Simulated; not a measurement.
Input file:

```
crystal:
  lattice:
    - [9.4253, 0.0, 0.0]
    - [0.0, 2.8452, 0.0]
    - [0.0, 0.0, 4.4007]
  atoms:
    - { symbol: Al, position: [0.85544, 0.75, 0.04476] }
    - { symbol: Al, position: [0.14456, 0.25, 0.95524] }
    - { symbol: Al, position: [0.64456, 0.25, 0.54476] }
    - { symbol: Al, position: [0.35544, 0.75, 0.45524] }
    - { symbol: H, position: [0.0876, 0.75, 0.4095] }
    - { symbol: H, position: [0.9124, 0.25, 0.5905] }
    - { symbol: H, position: [0.4124, 0.25, 0.9095] }
    - { symbol: H, position: [0.5876, 0.75, 0.0905] }
    - { symbol: O, position: [0.19882, 0.75, 0.71228] }
    - { symbol: O, position: [0.80118, 0.25, 0.28772] }
    - { symbol: O, position: [0.30118, 0.25, 0.21228] }
    - { symbol: O, position: [0.69882, 0.75, 0.78772] }
    - { symbol: O, position: [0.0535, 0.75, 0.19698] }
    - { symbol: O, position: [0.9465, 0.25, 0.80302] }
    - { symbol: O, position: [0.4465, 0.25, 0.69698] }
    - { symbol: O, position: [0.5535, 0.75, 0.30302] }
kpoints:
  mp_grid: { grid: [3, 8, 5] }
scf:
  occupations: { method: fermi_dirac, width: 0.02 }
hamiltonian:
  xc: pbe
  pseudopotentials: { kind: paw }
output:
  forces: true
  stress: true
  populations: true
  efg:
    quadrupole_moments_barn: { Al: 0.1466, H: 0.00285783, O: -0.02558 }
    contact_densities: true
  write_density: true
  write_potential: true
  elf: true
  volumetric_format: npy
relax:
  f_tol: 0.02
  max_steps: 60
```

Command:

```sh
dft run input.yaml --threads 1 --pin off --max-ram 2560MiB --backend cpu --events-out ev --progress --plain --runs-dir out
```

Below, planes, directions and counts refer to the conventional cell (a = 9.43 Å, b = 2.85 Å, c = 4.40 Å, α = 90.00°, β = 90.00°, γ = 90.00°).

The fields are those of the relaxed geometry.

Space group Pnma; computed pressure about 4 GPa in this cell.

Theory: DFT, PBE, plane-wave PAW, default files, scalar-relativistic.

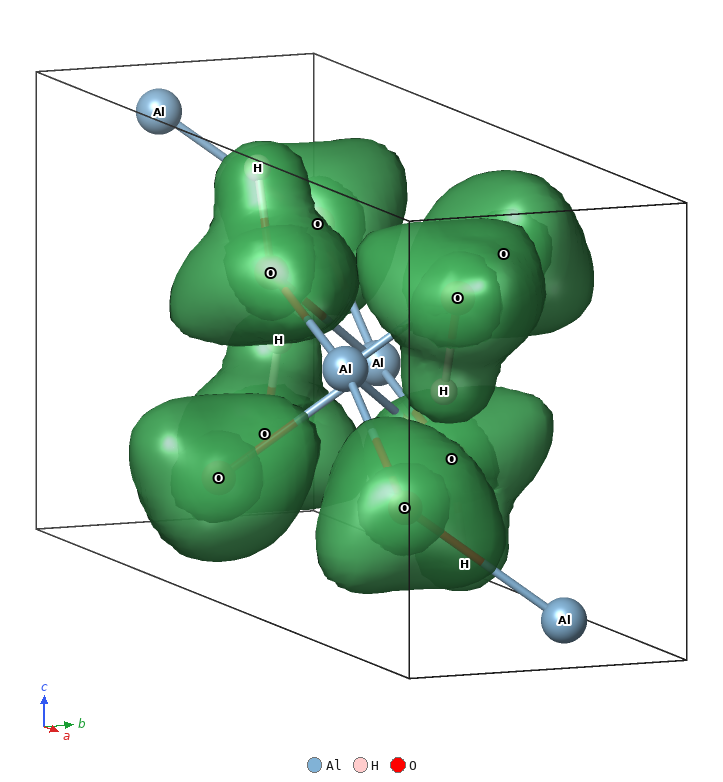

AlHO2. Isosurface of the ELF at 0.75 (green), seen slightly off an axis. Only the valence region is drawn (cores and ρ < 0.01 e/Å³ removed). Sticks mark near contacts.

In a PAW calculation such maps are meaningful between the atoms, not at the nuclei.

Where are the electrons localised?

The ELF exceeds this value in four regions on O in which the atom's valence shell and bonds are merged and four joined regions spread over several atoms (H, O), in which their bonds and any lone pairs are merged, counted in one cell of 16 atoms. Any copies at cell faces, edges or corners count once. Along the contacts the grid gives the following. O–H (1.01 Å): the ELF climbs to about 0.95 towards the hydrogen, as it does in any bond to H (an ordinary covalent bond to hydrogen). Al–O (1.86 Å): the ELF peaks at about 0.85 in the valence shell of O, 0.7 Å from its nucleus, and is about 0.80 at the midpoint.

Metal or insulator at this level of theory?

It is gapped, with a Kohn–Sham gap of 5.9 eV on the k-point mesh, an upper bound to the gap of this method.

Time and hardware: the run behind this (16 atoms in its input) needed 48 s of wall time on one thread of Arm Neoverse V2. The host was shared, so the time is rough. The program was a development build.
